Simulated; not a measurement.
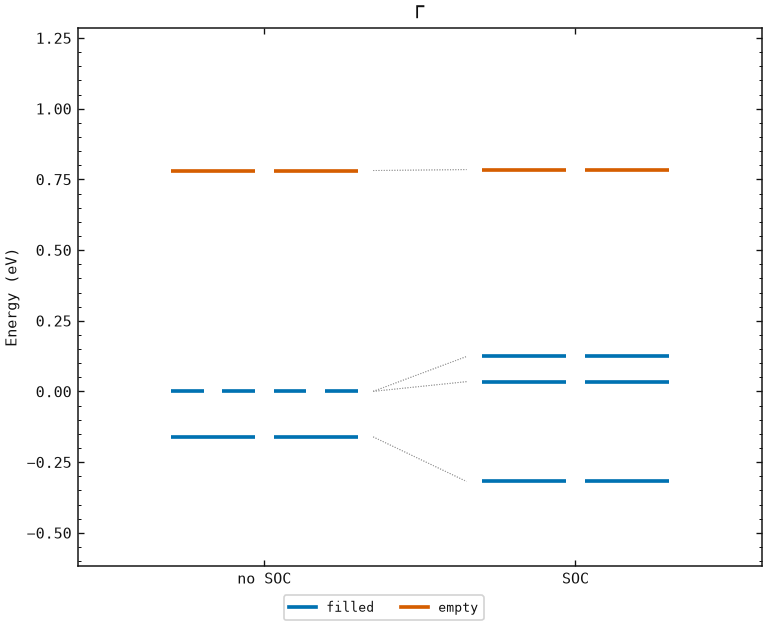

Levels at Γ, each bar one state with spin counted. Zero is the valence top without spin-orbit coupling, and the two sets are aligned on the mean of the six top valence states at Γ.

System: ZnCdSe2, space group P-4m2, 4 atoms in the cell; a = 4.150 Å, c = 5.962 Å (tetragonal axes). Run without spin-orbit coupling: PBE, built-in PAW, 5×5×4 k mesh, 420 eV cutoff, Fermi-Dirac smearing of 0.05 eV. Run with it: PBE, built-in PAW, 5×5×4 k mesh, 420 eV cutoff, Fermi-Dirac smearing of 0.05 eV. Neither carries moments.

Q: How does spin-orbit coupling change the valence top at Γ?

A: Without it a twofold level lies 0.161 eV above a single one. The coupling mixes them into three pairs, the lower two 0.089 and 0.442 eV under the top one.

Q: What happens to the direct gaps?

A: The vertical gap goes from 0.78 to 0.66 eV at Γ.

Q: And the smallest gap over all k points computed?

A: It narrows from 0.78 eV (valence top at Γ, conduction bottom at Γ) to 0.66 eV.

LDA, GGA and most meta-GGA functionals understate gaps. The cell comes from a database of computed structures, and whether it is the stable form of this composition wasn't checked.

Wall time of the runs with 4 atoms in the input: PBE band structure, 25 s; PBE band structure with spin-orbit coupling, 85 s. They ran on 2 threads of Intel Xeon Platinum 8259CL (Skylake/Cascade Lake). Each time covers all that its run computed. The hosts were shared with other jobs. The program was a development build.
